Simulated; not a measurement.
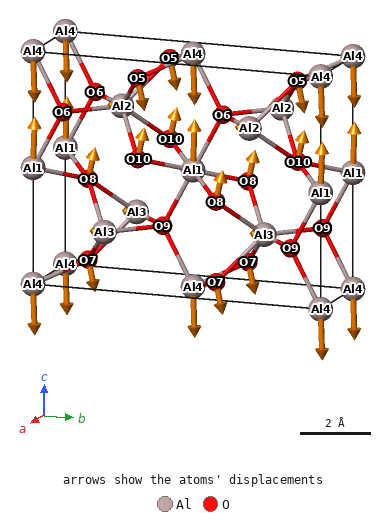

One vibrational mode of solid Al2O3 at the zone centre. The orange arrows are the displacements of the atoms (eigenvector over the root of the mass), of arbitrary overall length and sign. The picture is a ball-and-stick view of the conventional cell (2 times the calculation's cell), seen slightly off an axis. Lengths and directions refer to the drawn axes.

Level of theory: DFT LDA, scalar-relativistic, plane waves, PAW. Settings: plane-wave cutoff 420 eV; k-point mesh 10 × 10 × 4; occupations gaussian; smearing width 0.05 eV; no spin polarisation.

Frequencies are those without the non-analytic (LO–TO) term.

**What mode is this, and where does it lie in the spectrum?**

This is the B₂u mode at 414 cm⁻¹, optical level 11 of 27, counted from below, infrared-active by symmetry. It stretches the Al–O bonds (1.94 Å); the kinetic energy is shared as Al 69 %, O 31 %.

Timing: the LDA phonon run behind this took 51 s of wall time on 2 threads of AMD EPYC 9R45 (Zen 5), with a peak memory of 0.75 GiB. The host was shared with other jobs. The program was a development build.
